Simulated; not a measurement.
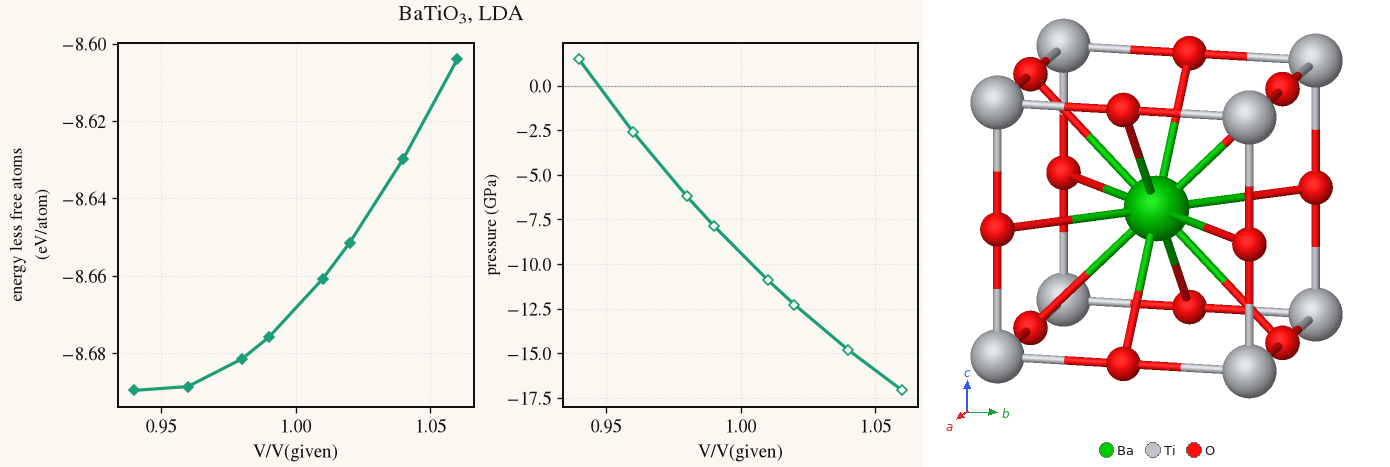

The plot gives the computed energy less free atoms and pressure against V/V(given) for BaTiO₃, space group Pm-3m (No. 221). The conventional cell is drawn beside the plot.

The given structure:
```xyz
5
Lattice="4.0073 0.0000 0.0000 0.0000 4.0073 0.0000 0.0000 0.0000 4.0073" Properties=species:S:1:pos:R:3 pbc="T T T"
Ba    2.0036    2.0036    2.0036
Ti    0.0000    0.0000    0.0000
O     2.0036    0.0000    0.0000
O     0.0000    2.0036    0.0000
O     0.0000    0.0000    2.0036
```

How it was computed, with an electronic-structure code: periodic Kohn-Sham DFT of a crystal at fixed atoms, scaled to the stated factor times the given cell; pressure positive in compression, energy less spherical unpolarised free atoms. Level: LDA.

- method: all-electron LAPW
- relativity: scalar
- k mesh: 8×8×8
- occupations: Fermi–Dirac
- smearing width: 0.05 eV
- basis error target: 1 (meV/atom)
- nucleus: Gaussian

V(given) is 12.87 Å³/atom.

### How does the energy less free atoms vary with V/V(given)?

It rises from −8.6896 eV/atom at V/V(given) 0.94 to −8.6040 eV/atom at 1.06.

### Read off the course of the pressure.

It falls from 1.5 GPa at V/V(given) 0.94 to −17.1 GPa at 1.06, and changes sign near 0.95.

### What does the calculation give for the volume at zero pressure from a fit of the pressures?

12.2 Å³/atom.

### What does the calculation give for the bulk modulus from that fit?

195 GPa.

Limits of the calculation: no spin-orbit coupling on heavy atoms.

Cost: 8 timed runs behind this (inputs of 5 atoms) took 15 to 17 s of wall time each (median 16 s), on 2 threads of Intel Xeon 6975P-C (Granite Rapids). Launch command: `dft run input.yaml --threads 2 --pin off --max-ram 8192MiB --backend cpu --events-out ev --progress --plain --runs-dir out`. The hosts were shared with other jobs. The program was a development build.
